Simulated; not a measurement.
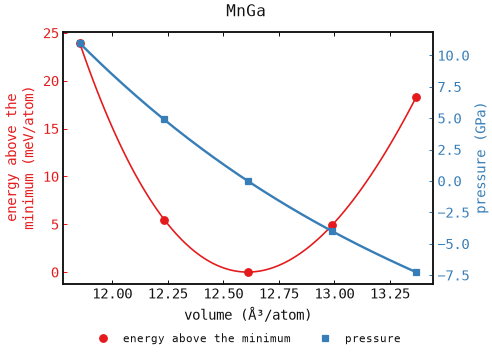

**Figure.** Energy above the minimum and pressure against volume for MnGa, space group P-6m2 (No. 187).

A third-order Birch–Murnaghan fit gives V0 = 12.61 Å³/atom, B0 = 147 GPa and B′ = 5.9. The energy above the minimum is 23.9 meV/atom at volume 11.855 Å³/atom and 18.3 meV/atom at 13.368 Å³/atom; the lowest computed point is at volume 12.611 Å³/atom (0.0 meV/atom). The pressure falls from 10.95 GPa at volume 11.855 Å³/atom to −7.26 GPa at 13.368 Å³/atom, and changes sign near 12.61 Å³/atom. The solid is metallic at every point.

Method: third-order Birch-Murnaghan fit to density functional energies at scaled volumes of the given relaxed cell, shape and atoms relaxed at each volume (as far as symmetry leaves them free); energies count from the fitted minimum; plane waves with PAW datasets, Γ-centred k mesh. Level: PBEsol, collinear spin. The state reached is ferromagnetic.

- wave cutoff: 420 eV
- k mesh: 18×18×10
- occupations: Gaussian
- smearing width: 0.1 eV

Cell as given: a = 2.689 Å, b = 2.689 Å, c = 4.029 Å, α = 90.00°, β = 90.00°, γ = 120.00°; 2 atoms.

Wall-clock times with 2 atoms in the input, where recorded: PBEsol fixed-volume relaxation (4 runs), 68 to 98 s each; PBEsol cell relaxation, 2.3 min. They ran on one thread of Arm Neoverse V2. This isn't a like-for-like benchmark. The hosts were shared, and the program was a development build.
